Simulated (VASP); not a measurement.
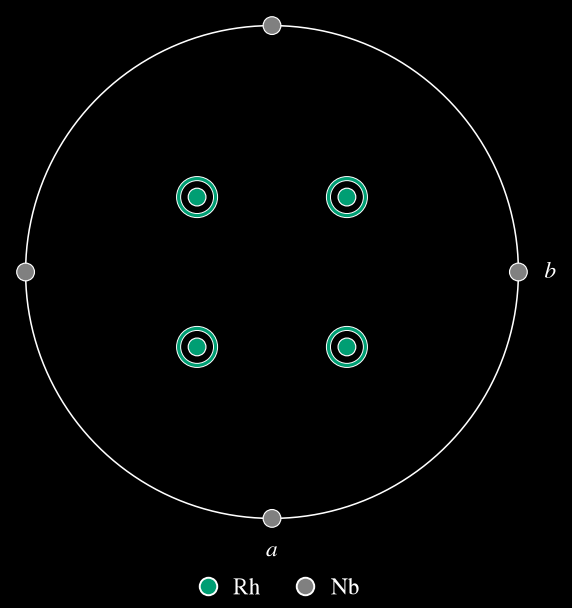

Directions from one niobium atom at (0, 0, 0) to its bonded neighbours, in stereographic projection down c (filled: above the plane of the page or in it, open: below). Crystal: NbRh, an entry of the Crystallography Open Database, as set up for an electronic-structure calculation. The drawing is computed from the coordinates (standard cell, symmetry found to 0.002 Å).

Neighbours are counted up to 3.10 Å for Rh, 3.17 Å for Nb.

```
CELL_PARAMETERS angstrom
2.84200 0.00000 0.00000
0.00000 2.84200 0.00000
0.00000 0.00000 3.80900
ATOMIC_POSITIONS crystal
Rh 0.50000 0.50000 0.50000
Nb 0.00000 0.00000 0.00000
```

How many neighbours are there, and at what angles?

Answer. 12: 8 Rh at 2.77 Å, 4 Nb at 2.84 Å. Angles between bonds: 59° (16×), 62° (8×), 87° (4×), 90° (4×), 93° (4×), 118° (8×), 121° (16×), 180° (6×).

What is the site's symmetry in the crystal?

Answer. Point group 4/mmm (D4h), order 16: one fourfold axis, four twofold axes, five mirror planes, an inversion centre. In P4/mmm, No. 123 this is Wyckoff position 1a.

The PBE single point behind this (2 atoms in its input) took 45 s of wall time on one MPI rank of Intel Xeon Platinum 8488C (Sapphire Rapids). Command: `mpirun -np 1 vasp_std > vasp.out`. The host was shared with other jobs.
